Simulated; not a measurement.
## Single-point calculation, with input and output: YCI

The run: single-point calculation of YCI (6 atoms in the cell). Method and program: DFT PBE+D3(BJ), scalar-relativistic, plane waves, PAW, no spin polarisation.

The structure derives from an entry of the Crystallography Open Database. Figures and captions count atoms from 1; the log counts them from 0 in places.

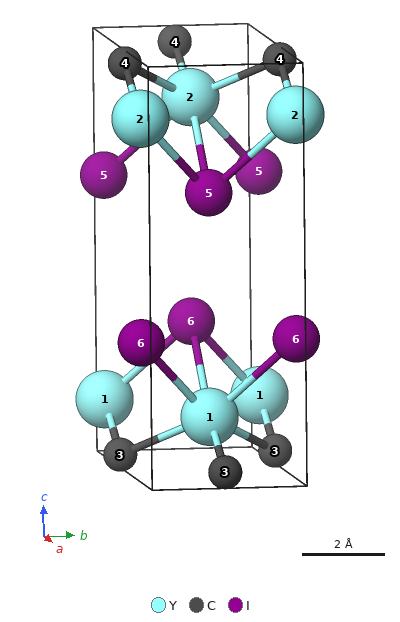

Fig. 1: The input geometry (ball-and-stick view of the cell 2 times as large as that of the calculation, set on its symmetry axes, seen slightly off an axis; atoms are numbered from 1 in the order of the input). Near neighbours in the crystal (not all of them lie inside the picture): Y has 5 C at 2.32 to 2.71 Å and 3 I at 3.06 to 3.14 Å; C has 1 C at 1.30 Å and 5 Y at 2.32 to 2.71 Å; I has 3 Y at 3.06 to 3.14 Å.

**The input**
```yaml
crystal:
  lattice:
    - [3.587, -1.933, 0.0]
    - [3.587, 1.933, 0.0]
    - [-0.5412924506, 0.0, 10.397920296]
  atoms:
    - { symbol: "Y", position: [0.147, 0.147, 0.136] }
    - { symbol: "Y", position: [0.853, 0.853, 0.864] }
    - { symbol: C, position: [0.42366, 0.42366, 0.0306] }
    - { symbol: C, position: [0.57634, 0.57634, 0.9694] }
    - { symbol: I, position: [0.1707, 0.1707, 0.6676] }
    - { symbol: I, position: [0.8293, 0.8293, 0.3324] }
basis:
  ecutwfc: 420
kpoints:
  mp_grid: { grid: [6, 6, 2] }
hamiltonian:
  xc: pbe
  dispersion: d3bj
scf:
  occupations: { method: gaussian, width: 0.1 }
output:
  forces: true
  stress: true
  eigenvalues: true
```

Launch command:
```bash
dft run input.yaml --threads 2 --pin off --max-ram 5120MiB --backend cpu --events-out ev --progress --plain --runs-dir out
```

**The program's output**
```
Engine: dft, x86_64-unknown-linux-gnu
Pseudopotentials: kind: paw
Pseudopotential: Y, paw, valence charge 11, recommended cutoff 420 eV (normal), Y.paw
Pseudopotential: C, paw, valence charge 4, recommended cutoff 420 eV (normal), C.paw
Pseudopotential: I, paw, valence charge 17, recommended cutoff 420 eV (normal), I.paw
Functional definition: PBE
  parameter kappa = 0.804
  parameter beta = 0.06672455060314922
  exchange = pbe_x(kappa = kappa, mu = beta*pi^2/3)
  correlation = pbe_c(beta = beta)
Crystal: 6 atoms, lattice volume = 144.192 Å³
Basis set: ecut = 420 eV, 2825 PW (Γ), exchange–correlation on 60×60×144 points (8 copies of the dense FFT grid, shifted against one another)
Bands: 39, of which v1, the nominal top of the filled ones, is band 32 counted from 1 (31 counted from 0)
Symmetry: 4 space group operations
Space group: C2/m (ITA 12), of the structure as read, at distance tolerance 5.2e-5 Å
k-points: 26 of 72
Non-local potential: Y, projectors of the file, l = 0: 3, l = 1: 2, l = 2: 2, l = 3: 1
Non-local potential: C, projectors of the file, l = 0: 2, l = 1: 2, l = 2: 1
Non-local potential: I, projectors of the file, l = 0: 2, l = 1: 2, l = 2: 2, l = 3: 2
PAW form: soft (Blöchl's): semilocal exchange-correlation on the pseudo side does not see the compensation charge
PAW one-centre angular grid: Y, 590 points (default); XC on 64 Gauss nodes
PAW one-centre angular grid: C, 110 points (default); XC on 64 Gauss nodes
PAW one-centre angular grid: I, 590 points (default); XC on 64 Gauss nodes
Initial density: superposition of atomic densities (neutral atoms: chi_scale 0, normalization atom), corrected by the library's trained network
Initial wavefunctions: pseudopotential atomic-orbital guess
Functional: x = pbe(κ = 0.804, μ = 0.2195149727645171), c = pbe(β = 0.06672455060314922)
SCF iter   1: F=—  HF=-23231.992029 eV  |F-HF|=—  |Δ(HF+E_count)|=         —  Δρ=1.84e-3  dr2=3.47e-3  ethr=1.77e-3  ⟨swp⟩=7.0  Hψ=4629  notcnv=0
preconditioner: auto → LDOS  [metal: Δε(μ)=0.013 eV  Ē_g=8.757 eV  σ=0.100 eV  W_gap=0.07  n_scr=36 (ndim 8)  ℏωp=16.4 eV  f_vac=0.045  D(μ)=2.85/eV (n_scr^D=16)  β→1.0]
SCF iter   2: F=—  HF=-23231.995757 eV  |F-HF|=—  |Δ(HF+E_count)|=   3.73e-3  Δρ=7.49e-4  dr2=8.41e-4  ethr=5.42e-6  ⟨swp⟩=2.1  Hψ=2070  notcnv=0
SCF iter   3: F=—  HF=-23231.995465 eV  |F-HF|=—  |Δ(HF+E_count)|=   2.92e-4  Δρ=3.03e-4  dr2=1.91e-4  ethr=1.31e-6  ⟨swp⟩=2.0  Hψ=1801  notcnv=0
SCF iter   4: F=—  HF=-23231.995423 eV  |F-HF|=—  |Δ(HF+E_count)|=   4.26e-5  Δρ=1.31e-4  dr2=2.94e-5  ethr=2.99e-7  ⟨swp⟩=2.0  Hψ=1798  notcnv=0
SCF iter   5: F=—  HF=-23231.995416 eV  |F-HF|=—  |Δ(HF+E_count)|=   6.62e-6  Δρ=4.60e-5  dr2=4.75e-6  ethr=4.59e-8  ⟨swp⟩=2.0  Hψ=1801  notcnv=0
SCF iter   6: F=—  HF=-23231.995415 eV  |F-HF|=—  |Δ(HF+E_count)|=   6.51e-7  Δρ=1.11e-5  dr2=1.85e-7  ethr=7.43e-9  ⟨swp⟩=2.0  Hψ=1797  notcnv=0
SCF iter   7: F=-23231.995415 eV  HF=-23231.995415 eV  |F-HF|=8.32e-9  |Δ(HF+E_count)|=   2.87e-8  Δρ=3.11e-6  dr2=1.64e-8  ethr=1.56e-10  ⟨swp⟩=10.6  Hψ=4730  notcnv=0
SCF 1 converged in 7 iterations: F = -23231.995415 eV  dr2 = 1.64e-8
  greatest PAW one-centre occupation: 0.999 electrons in one spin orbital (limit 2), on the I atom at site 5 (counted from 0), in its partial waves of l = 2
```

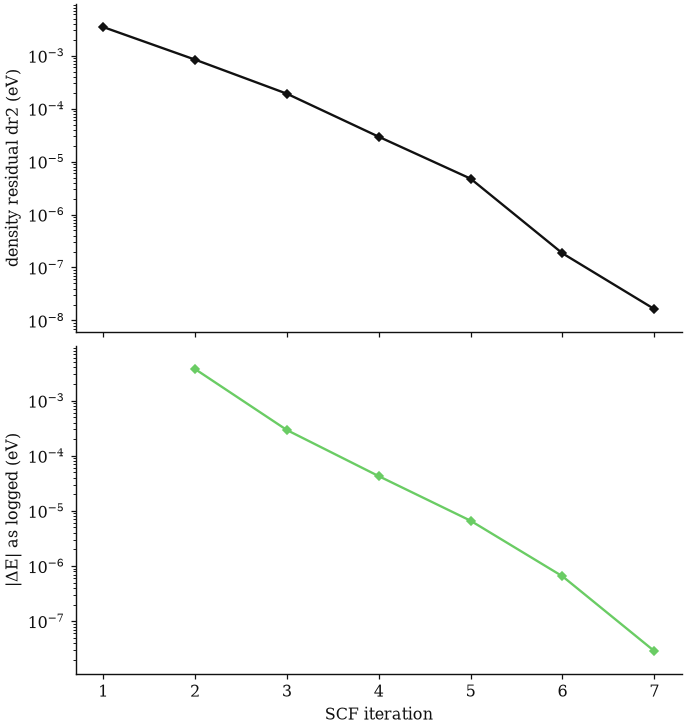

Fig. 2: Convergence of the self-consistent field: density residual dr2 and size of the energy change against the SCF iteration. The residual falls at every step.

```
SCF converged after 7 iterations
Free energy (F): -23231.995415 eV
Harris-Foulkes:  -23231.995415 eV  (|F-HF|=8.32e-9)
Internal energy: -23231.981208 eV  (E = F + TS)
E sigma→0 (E₀):  -23231.988312 eV
Entropy (-TS):   -0.014208 eV (-2.368 meV/atom)
Fermi energy:    9.683821 eV
--- Per-component energies (eV) ---
  E_band       = -917.199898
  E_kinetic    = 1169.439642
  E_local      = -5288.216855  (includes V_loc(G=0)·N_el)
  E_nonlocal   = -26.032544
  E_hartree    = 2479.682849
  E_xc         = -701.910518
  E_vxc        = -778.448440  (∫ρ·V_xc dr)
  E_paw        = -15481.838081  (= ΣΔE_a)
  E_vpaw       = -953.306449  (= ΣTr[D̂ρ^β])
  E_aug_tail   = 0.000020  (compensation charges beyond the density's cutoff)
  E_ewald      = -5381.317651
  E_disp       = -1.788070  (pairwise vdW)
  E_smearing   = -0.014208  (= −TS)
  E_closure    = -0.000000  (closes the sum)
  Σ components = -23231.995415   (vs F -23231.995415, Δ=0.00e0)
--- Forces (eV/Å), atoms counted from 1 ---
  atom   1  Y     -0.17548609     0.00000000    -0.48207626
  atom   2  Y      0.17548609    -0.00000000     0.48207626
  atom   3  C     -1.26054506     0.00000000     0.72394560
  atom   4  C      1.26054506    -0.00000000    -0.72394560
  atom   5  I      0.03810827    -0.00000000    -0.25682680
  atom   6  I     -0.03810827     0.00000000     0.25682680
  max |Σ_I F_I| component: 1.11e-16 eV/Å
--- Stress (GPa, compression-positive) ---
        2.665418       0.000000      -1.728468
        0.000000      -0.082176       0.000000
       -1.728466       0.000000       0.720488
  P = ⅓ Tr σ = 1.1012 GPa (11.012 kbar)
--- Band table (eV; the first three rows and the last of 26) ---
  k-point 0: bands = ["-36.1453", "-36.1450", "-36.1438", "-36.1437", "-36.1379", "-36.1376", "-36.1233", "-36.1233", "-36.1198", "-36.1197", "-33.2214", "-33.1890", "-13.5435", "-13.2123", "-13.2021", "-13.2018", "-13.1776", "-13.1038", "-5.6435", "-4.2815", "-4.1292", "2.8005", "4.0489", "4.3409", "4.8331", "5.6140", "6.7906", "7.1883", "7.4097", "7.4433", "7.7849", "9.1661", "9.5069", "10.3412", "11.3411", "12.0371", "12.1821", "12.3922", "12.6557"]
  k-point 1: bands = ["-36.1453", "-36.1450", "-36.1438", "-36.1437", "-36.1379", "-36.1376", "-36.1233", "-36.1233", "-36.1198", "-36.1197", "-33.2214", "-33.1890", "-13.5434", "-13.2124", "-13.2021", "-13.2018", "-13.1776", "-13.1038", "-5.6381", "-4.3457", "-4.0683", "2.7222", "4.1899", "4.3708", "4.8318", "5.6821", "6.4742", "7.2705", "7.3637", "7.5234", "7.6933", "9.1756", "9.5939", "10.3893", "11.3888", "12.1501", "12.2736", "12.3838", "12.6708"]
  k-point 2: bands = ["-36.1451", "-36.1449", "-36.1440", "-36.1439", "-36.1378", "-36.1376", "-36.1228", "-36.1228", "-36.1198", "-36.1197", "-33.2162", "-33.1865", "-13.5228", "-13.2891", "-13.2490", "-13.2125", "-13.1706", "-13.1182", "-5.5588", "-4.1822", "-4.0091", "2.8420", "3.9392", "4.5404", "5.0595", "5.6024", "6.3868", "6.6458", "6.7241", "7.0730", "7.2163", "8.8114", "9.7826", "10.7361", "11.8275", "12.1149", "12.4615", "12.6291", "13.0557"]
  k-point 25: bands = ["-36.1455", "-36.1451", "-36.1438", "-36.1436", "-36.1377", "-36.1373", "-36.1234", "-36.1233", "-36.1190", "-36.1188", "-33.1983", "-33.1912", "-13.5586", "-13.3626", "-13.2777", "-13.2534", "-13.1953", "-13.1724", "-5.4235", "-3.8122", "-3.7602", "2.3582", "3.9743", "4.5384", "4.7203", "5.0982", "5.6818", "6.0869", "6.4783", "6.8953", "7.1783", "9.0679", "11.2621", "11.4645", "12.4656", "12.4776", "12.8416", "13.3167", "13.6137"]
```

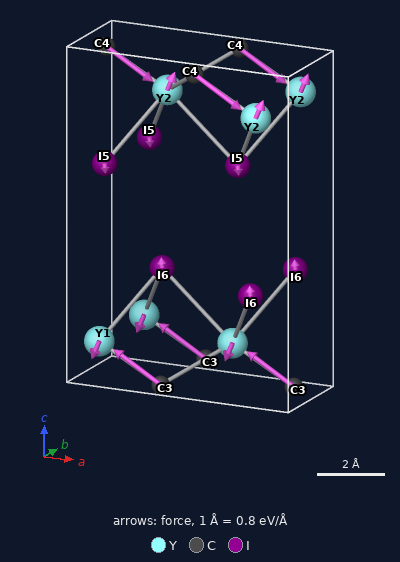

Fig. 3: Forces on the atoms as pink arrows (ball-and-stick view of the cell 2 times as large as that of the calculation, set on its symmetry axes, seen slightly off an axis; atoms are numbered from 1 in the order of the input). The largest act on C3, C4 (1.45 eV/Å); Y1, Y2 (0.51 eV/Å). The geometry is not a stationary point of this energy.

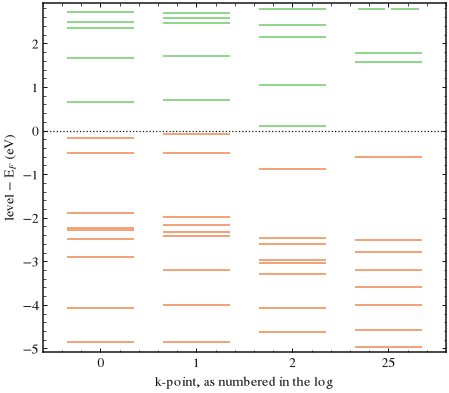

Fig. 4: Kohn–Sham levels near the Fermi level (dotted) at the few k-points that the log prints; levels within 0.02 eV of each other stand side by side. The system is metallic on the full mesh.

**Key numbers**

| quantity | value |
| --- | --- |
| outcome | converged |
| space group (tolerance 0.01 Å) | C2/m (12) |
| electrons treated | 64 |
| free energy | −23231.9954 eV |
| Fermi energy | 9.684 eV |
| gap on the k-point mesh | none (metallic) |
| pressure | 1.10 GPa |
| largest force (length of the vector) | 1.454 eV/Å |
| hardware | 2 threads of Intel Xeon (Granite Rapids), 16 GiB of memory available, shared host |
| wall time | 3.4 s (CPU time 5.5 s) |
| peak memory | 0.53 GiB |
